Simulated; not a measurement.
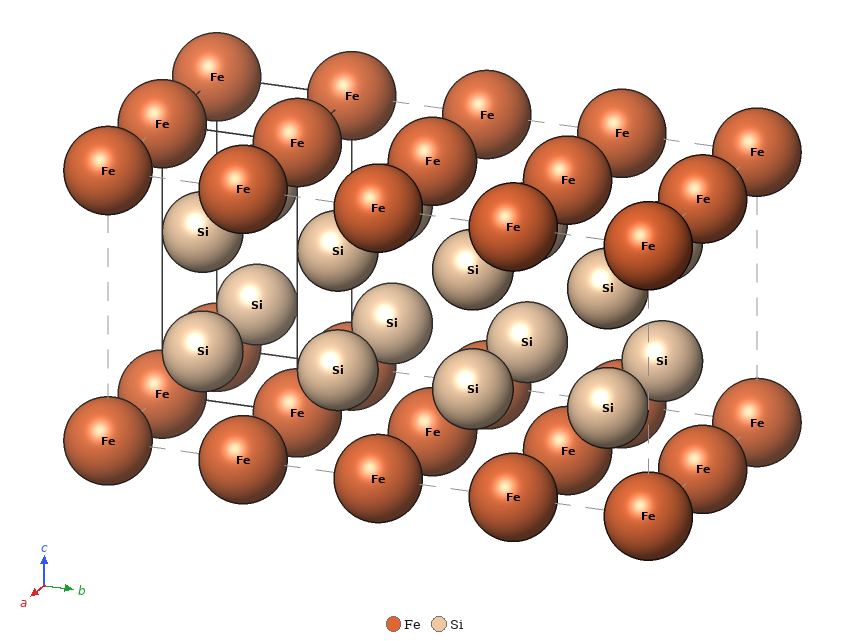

An orthographic spheres-only view of the structure, from a general direction. The drawing covers 2×4×1 cells, and the solid lines enclose one conventional unit cell. Cell: a = 2.422 Å, b = 2.422 Å, c = 4.796 Å, α = 90.00°, β = 90.00°, γ = 90.00°.

What is this?

The material is FeSi2. Its lattice is primitive tetragonal, its space group P4/mmm (No. 123). Atoms per cell: 3 (1 Fe, 2 Si).

The cell started as a structure as deposited in the Crystallography Open Database. It was relaxed with DFT PBEsol, scalar-relativistic, plane waves, PAW under a constraint or pressure on the cell, so some stress remains.

At this level of theory the run's own cell isn't at rest (compressed, at 90 GPa), so its distances can differ from those at equilibrium, the more so the softer the solid.

Timing: the run behind this (3 atoms in its input) needed 58 s (wall time) on one thread (processor not recorded). The program was a development build.
